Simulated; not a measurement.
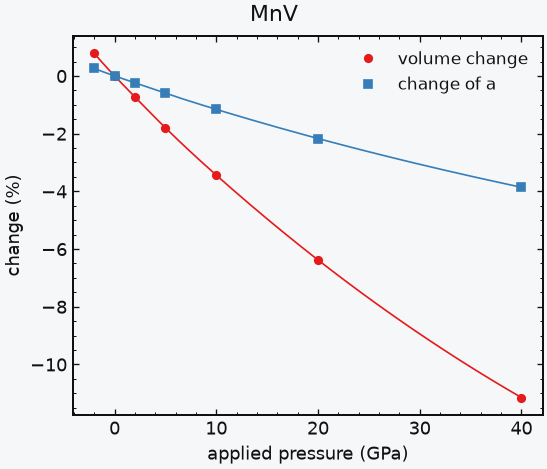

The picture above shows the volume change and change of a against applied pressure for MnV, space group Pm-3m (No. 221).

Cell as given: a = 2.837 Å, b = 2.837 Å, c = 2.837 Å, α = 90.00°, β = 90.00°, γ = 90.00°; 2 atoms.

How it was computed, with an electronic-structure code: volume, enthalpy and cell of a crystal along a series of hydrostatic pressures at zero temperature, keeping its symmetry; changes are against the given cell; the k mesh follows the cell and the gap; plane waves with PAW datasets, Γ-centred k mesh. Level: PBEsol, no spin polarisation.

wave cutoff 420 eV; occupations Gaussian; k mesh at zero pressure 14×14×14; smearing width at zero pressure 0.1 eV.

The change of b equals the change of a; the change of c equals the change of a.

Question: Read off the course of the volume change.

Answer: It falls from 0.78 % at applied pressure −2 GPa to −11.15 % at 40 GPa.

Question: How does the change of a vary with applied pressure?

Answer: It falls from 0.26 % at applied pressure −2 GPa to −3.86 % at 40 GPa.

Limits of the calculation: no spin polarisation, a magnetic state may lie lower.

Time and hardware: 7 timed runs behind this (inputs of 2 atoms) needed 3.1 to 14 s of wall time each (median 10 s), on 1 to 4 threads of Arm Neoverse V1 (where recorded). Of these: PBEsol cell relaxation, 3.1 s on 4 threads. Some hosts were shared, so the times are rough. The program was a development build.
